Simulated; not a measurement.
# Geometry relaxation, with input and output: Pt (part 2 of 3)

The same run, continued: Pt (slab, 16 atoms in the cell); DFT PBE+D3(BJ), scalar-relativistic, plane waves, PAW, no spin polarisation; cutoff 420 eV, 6×6×1 k-mesh, Gaussian smearing of 0.1 eV. The structure derives from an entry of the Crystallography Open Database. The input holds or restrains some coordinates.

Geometry of the input (Å; fractional positions):
```
5.5559  0.0000  0.0000
-2.7779  4.8115  0.0000
0.0000  0.0000  23.8045
Pt 0.3333  0.1667  0.3571
Pt 0.3333  0.6667  0.3571
Pt 0.8333  0.1667  0.3571
Pt 0.8333  0.6667  0.3571
Pt 0.6667  0.3333  0.4524
Pt 0.6667  0.8333  0.4524
Pt 0.1667  0.3333  0.4524
Pt 0.1667  0.8333  0.4524
Pt -0.0000  0.5000  0.5476
Pt 0.0000  0.0000  0.5476
Pt 0.5000  0.5000  0.5476
Pt 0.5000  0.0000  0.5476
Pt 0.3333  0.6667  0.6429
Pt 0.3333  0.1667  0.6429
Pt 0.8333  0.6667  0.6429
Pt 0.8333  0.1667  0.6429
```

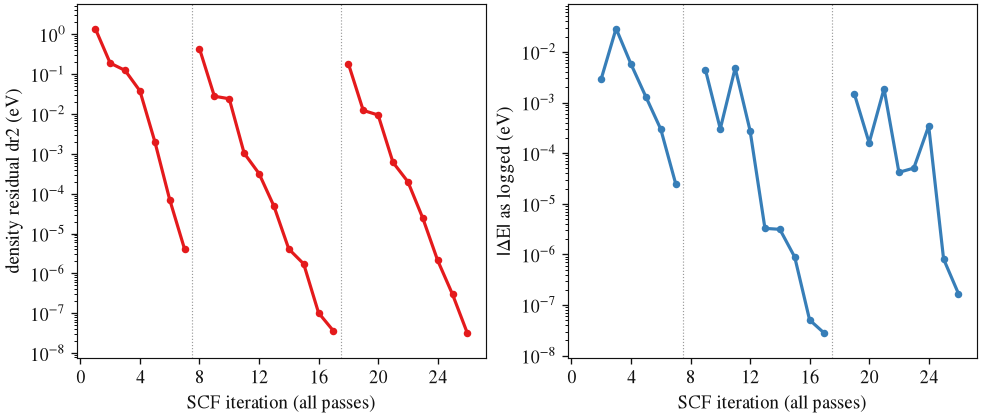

Figure 1. Convergence of the self-consistent field: density residual dr2 and size of the energy change against the SCF iteration. The dotted lines part the SCF passes of the relaxation: geometry steps, rejected trials and re-solves on a re-selected basis. The passes take 7, 10 and 9 iterations.

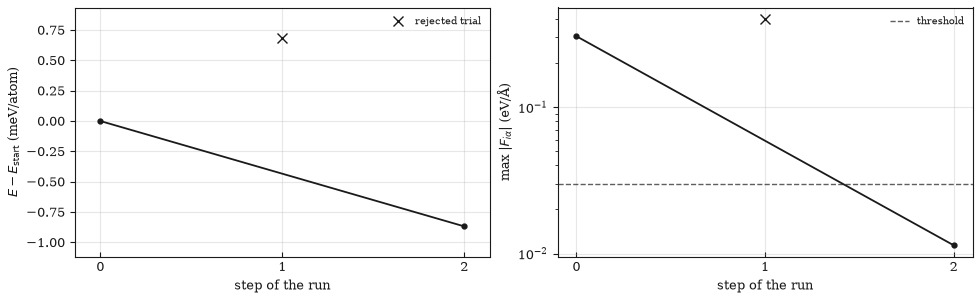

Figure 2. Progress of the restrained relaxation, step by step (the first geometry is step 0 here and step 1 in the log).

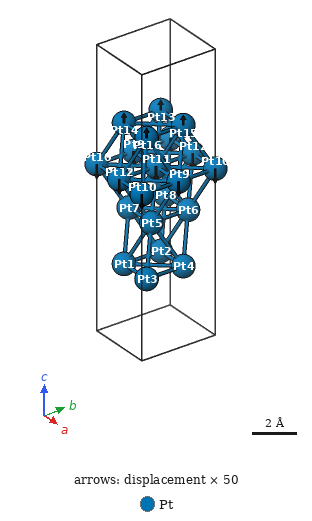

Figure 3. The starting structure with the displacements as black arrows, magnified 50 times (ball-and-stick view of the cell of the calculation, with the vacuum cut short, seen slightly off an axis). The largest moves, 0.015 Å, are those of Pt9, Pt10, Pt11 and Pt12. The cell doesn't change. Among the contacts that change: Pt10–Pt14 2.778 → 2.799 Å, Pt5–Pt11 2.778 → 2.765 Å. The energy falls by 0.9 meV per atom in 2 geometry steps. Largest force component left free by the constraints: 0.31 eV/Å at the start, 0.011 eV/Å at the end. The line search rejected the trial step at point 1 (counted from 0) and went back. (Atoms are counted from 1 in the order of the input.)

```
WARN: The output density's exchange-correlation potential varies sharply where the density is thin. Do not read a vacuum level from v_tot or v_xc, or from such a field of the output density. On a cell that repeats whose density bears no net charge and no dipole along the vacuum's axis use v_es (v_loc + v_h of the components); under efield.dipole_correction with no amplitude use v_es + v_field, which holds any external_charges[].barrier, or the levels of the report's work_function block, which leave it out; under a non-zero efield.amplitude the vacuum is tilted and has no level; on a cell that repeats and bears such a dipole with no correction it is tilted too, and efield.dipole_correction with no amplitude gives each side of its ramp a level where efield: is served; in a cell that repeats whose density bears a net charge (total_charge, or a fill off its count) it is curved and has none; of a slab under crystal.periodic whose density bears no net charge use v_es, which has a level on each side, short of where the two are joined; of another it falls or rises all the way out and has none; of a slab beside external_charges read slab_vacuum_level instead, which it has where they leave it neutral. The grid or the basis barely resolves most such structure, and the values can differ between equally converged runs; as a rule a tighter scf.convergence.dr2_threshold does not remove it. Where the density itself ripples (under the LDA too) a higher basis.ecutwfc lessens it. The files hold the spikes' plane waves up to the density's cutoff. Files: v_tot_of_output_density and the like, and their columns of v_z.tsv (output.write_potential); v_xc_of_output_density and the like, and their columns of v_comp_z.tsv (output.write_potential_components). Measured: with its Gaussian average of σ = 0.25 Å subtracted twice, the exchange-correlation potential is over 0.1 eV at 4 of the grid points where the equally averaged density (valence and model cores) is under 1e-3 e/Å³, and 0.105 eV at the most among them, at an averaged density of 5.3e-9 e/Å³. The input density's (outcome.potential() and, of a run that writes arrays, v_tot and v_xc) is over 0.1 eV, so measured, at 36 points of its own thin density, 0.103 eV at the most. See output.write_potential in the manual, Limitations
SCF converged after 9 iterations
Free energy (F): -200372.805904 eV
Harris-Foulkes:  -200372.805904 eV  (|F-HF|=4.43e-8)
Internal energy: -200372.689548 eV  (E = F + TS)
E sigma→0 (E₀):  -200372.747726 eV
Entropy (-TS):   -0.116356 eV (-7.272 meV/atom)
Fermi energy:    5.285317 eV
Dipole field:    D = -0.000434 V/Å  (p = -0.001528 e·Å, saw-weighted, corrected)
Work function:   Φ+ = 5.7032 eV   Φ− = 5.6928 eV
Levels:          The Fermi level and band energies are counted from a zero that moves with the ramp; work functions are not
--- Per-component energies (eV) ---
  E_band       = -7171.570765
  E_kinetic    = 10189.479059
  E_local      = -461125.603453  (includes V_loc(G=0)·N_el)
  E_nonlocal   = 3200.155909
  E_hartree    = 225007.111972
  E_xc         = -4179.745467
  E_vxc        = -4833.068851  (∫ρ·V_xc dr)
  E_paw        = -151264.310291  (= ΣΔE_a)
  E_vpaw       = -4616.778377  (= ΣTr[D̂ρ^β])
  E_aug_tail   = 0.003226  (compensation charges beyond the density's cutoff)
  E_efield     = 0.000000  (sawtooth field / dipole correction)
  E_vefield    = -0.000148  (∫n·V_field dr)
  E_ewald      = 177809.435022
  E_disp       = -9.215525  (pairwise vdW)
  E_smearing   = -0.116356  (= −TS)
  E_closure    = -0.000000  (closes the sum)
  Σ components = -200372.805904   (vs F -200372.805904, Δ=0.00e0)
--- Forces (eV/Å), atoms counted from 1 ---
  atom   1  Pt    -0.00000000    -0.00000000    -0.19037987
  atom   2  Pt    -0.00000000    -0.00000000    -0.19037987
  atom   3  Pt    -0.00000000    -0.00000000    -0.19037987
  atom   4  Pt    -0.00000000    -0.00000000    -0.19037987
  atom   5  Pt     0.00000000    -0.00000000     0.18636784
  atom   6  Pt     0.00000000    -0.00000000     0.18636784
  atom   7  Pt     0.00000000    -0.00000000     0.18636784
  atom   8  Pt     0.00000000    -0.00000000     0.18636784
  atom   9  Pt    -0.00000000     0.00000000    -0.00736578
  atom  10  Pt    -0.00000000     0.00000000    -0.00736578
  atom  11  Pt    -0.00000000     0.00000000    -0.00736578
  atom  12  Pt     0.00000000     0.00000000    -0.00736578
  atom  13  Pt     0.00000000     0.00000000     0.01139316
  atom  14  Pt     0.00000000     0.00000000     0.01139316
  atom  15  Pt     0.00000000     0.00000000     0.01139316
  atom  16  Pt     0.00000000     0.00000000     0.01139316
  max |Σ_I F_I| component: 6.14e-5 eV/Å
--- Band table (eV; the first three rows and the last of 7) ---
  k-point 0: bands = ["-93.2003", "-93.1756", "-93.1754", "-93.1754", "-93.1754", "-93.1570", "-93.1570", "-93.1570", "-92.7021", "-92.6805", "-92.6805", "-92.6805", "-92.6687", "-92.6471", "-92.6471", "-92.6471", "-47.6268", "-47.6268", "-47.6268", "-47.5991", "-47.5991", "-47.5991", "-47.5723", "-47.4219", "-47.4219", "-47.4219", "-47.3530", "-47.3530", "-47.3530", "-47.3524", "-47.3524", "-47.3524", "-47.3335", "-47.2939", "-47.2939", "-47.2939", "-47.2543", "-47.2543", "-47.2150", "-47.2150",
      "-47.1764", "-47.1764", "-47.1764", "-47.1475", "-47.1475", "-47.1475", "-46.9298", "-46.9298", "-46.9298", "-46.8981", "-46.8981", "-46.8981", "-46.8433", "-46.8433", "-46.8115", "-46.8115", "-46.7052", "-46.6728", "-46.6728", "-46.6728", "-46.6668", "-46.6330", "-46.6330", "-46.6330", "-4.3000", "-2.9303", "-1.8025", "-1.7525", "-1.5330", "-1.5330", "-1.5330", "-1.3886", "-1.3886", "-1.3886", "-0.9309", "-0.9309", "-0.9309", "-0.6162", "-0.6162", "-0.6162",
      "-0.5032", "-0.5032", "-0.5032", "0.2886", "0.2886", "0.2886", "1.3133", "1.3133", "1.3133", "1.4276", "1.4276", "1.4276", "1.4762", "1.6258", "1.6258", "1.6409", "1.7373", "1.7373", "1.8971", "1.8971", "1.8971", "2.1959", "2.1959", "2.3074", "2.3074", "2.5155", "2.5764", "2.5764", "2.5764", "3.0796", "3.0796", "3.0796", "3.1800", "3.1800", "3.1800", "3.7073", "3.7073", "4.0743", "4.0743", "4.3454",
      "4.3454", "4.3454", "4.5411", "4.5411", "4.5411", "4.8120", "4.8120", "4.8874", "5.0792", "5.0792", "5.0792", "5.1705", "5.1705", "5.1705", "5.2841", "5.2841", "5.3823", "5.3823", "5.3823", "5.5711", "5.5711", "5.5711", "5.8697", "5.8697", "5.8697", "5.9095", "5.9101", "5.9101", "5.9101", "6.2397", "6.2397", "6.2397", "7.7039", "7.7039", "7.7039", "8.0265", "8.0265", "8.0265", "8.3718", "8.3718",
      "8.3718", "10.7579", "10.7657", "11.3005", "11.3005", "11.3005", "11.4110", "11.4110", "11.4110", "11.7969", "11.8925", "11.8925", "11.8925"]
  k-point 1: bands = ["-93.1986", "-93.1771", "-93.1754", "-93.1754", "-93.1743", "-93.1582", "-93.1570", "-93.1570", "-92.7007", "-92.6820", "-92.6805", "-92.6805", "-92.6673", "-92.6485", "-92.6471", "-92.6471", "-47.6139", "-47.6139", "-47.6039", "-47.5872", "-47.5872", "-47.5797", "-47.5660", "-47.4286", "-47.4217", "-47.4217", "-47.3750", "-47.3750", "-47.3465", "-47.3446", "-47.3410", "-47.3410", "-47.3395", "-47.3072", "-47.3072", "-47.2885", "-47.2724", "-47.2611", "-47.2390", "-47.2202",
      "-47.1652", "-47.1652", "-47.1561", "-47.1360", "-47.1360", "-47.1265", "-46.9426", "-46.9426", "-46.9240", "-46.9110", "-46.9110", "-46.8923", "-46.8668", "-46.8492", "-46.8351", "-46.8173", "-46.7028", "-46.6748", "-46.6727", "-46.6727", "-46.6644", "-46.6352", "-46.6329", "-46.6329", "-4.0572", "-2.6919", "-1.5618", "-1.5447", "-1.5219", "-1.3643", "-1.3643", "-1.3065", "-1.2078", "-1.2078", "-0.8186", "-0.8048", "-0.8048", "-0.6046", "-0.4360", "-0.4360",
      "-0.3967", "-0.2896", "-0.2896", "0.3576", "0.3576", "0.3688", "1.1803", "1.1803", "1.2993", "1.3180", "1.3953", "1.4942", "1.5245", "1.5245", "1.5674", "1.8053", "1.8746", "1.9092", "1.9316", "1.9316", "1.9554", "2.0627", "2.1504", "2.3201", "2.3566", "2.3748", "2.3748", "2.4160", "2.4785", "2.6556", "2.6556", "2.9837", "3.1084", "3.3140", "3.3140", "3.5643", "3.5903", "3.9527", "4.0962", "4.1022",
      "4.1022", "4.2242", "4.2368", "4.2399", "4.2399", "4.3131", "4.4578", "4.4578", "4.6458", "4.6747", "4.8062", "4.9342", "4.9342", "5.0435", "5.0862", "5.0862", "5.1172", "5.1717", "5.1788", "5.1788", "5.2961", "5.3816", "5.4148", "5.4148", "5.5669", "5.6378", "5.6378", "5.6510", "5.8188", "5.9571", "6.8945", "6.8945", "7.0208", "7.0930", "7.5916", "7.5916", "8.2936", "8.2936", "9.5226", "9.5943",
      "9.5943", "10.9119", "10.9526", "11.2456", "11.2456", "11.4112", "11.5574", "11.5574", "11.9831", "12.2187", "12.3385", "12.3385", "12.6083"]
```

Cost: a run of the PBE+D3(BJ) relaxation behind this (16 atoms in its input) took 51 s of wall time on 4 threads of Intel Xeon Platinum 8488C (Sapphire Rapids), with a peak memory of 2.4 GiB. Launch command: `dft run input.yaml --threads 4 --pin off --max-ram 10240MiB --backend cpu --events-out ev --progress --plain --runs-dir out`. The host was shared, and the program was a development build.
